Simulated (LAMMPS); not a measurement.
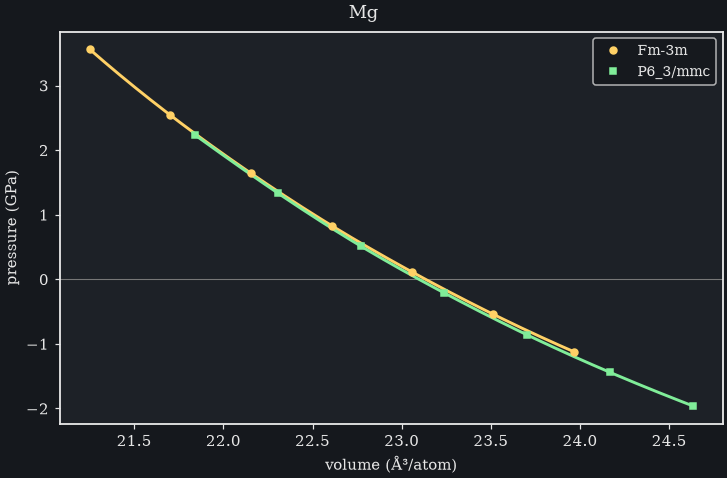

Pressure against volume, with one curve for each structure, for Mg.

The fitted equilibrium volumes, smallest first, are P6_3/mmc 23.093, Fm-3m 23.131 Å³/atom. The fitted bulk moduli, smallest first, are Fm-3m 34.5, P6_3/mmc 35.3 GPa. For Fm-3m, the pressure falls from 3.56 GPa at volume 21.25 Å³/atom to −1.12 GPa at 23.96 Å³/atom, and changes sign near 23.14 Å³/atom. For P6_3/mmc, the pressure falls from 2.23 GPa at volume 21.84 Å³/atom to −1.96 GPa at 24.63 Å³/atom, and changes sign near 23.10 Å³/atom.

Calculation (LAMMPS 22 Jul 2025 update 4): interatomic potential or force field; energies at scaled volumes of the given cell, shape and fractions fixed unless a setting frees them, counted from the fit's minimum, third-order Birch-Murnaghan fit.

method EAM; potentials Zhou04_create_eam.

Of two timed runs behind this, the shorter took 0.11 s of wall time and the longer 0.13 s, on one thread of Arm Neoverse V1 or Intel Xeon 6975P-C (Granite Rapids). The hosts were shared with other jobs, which can slow a run.
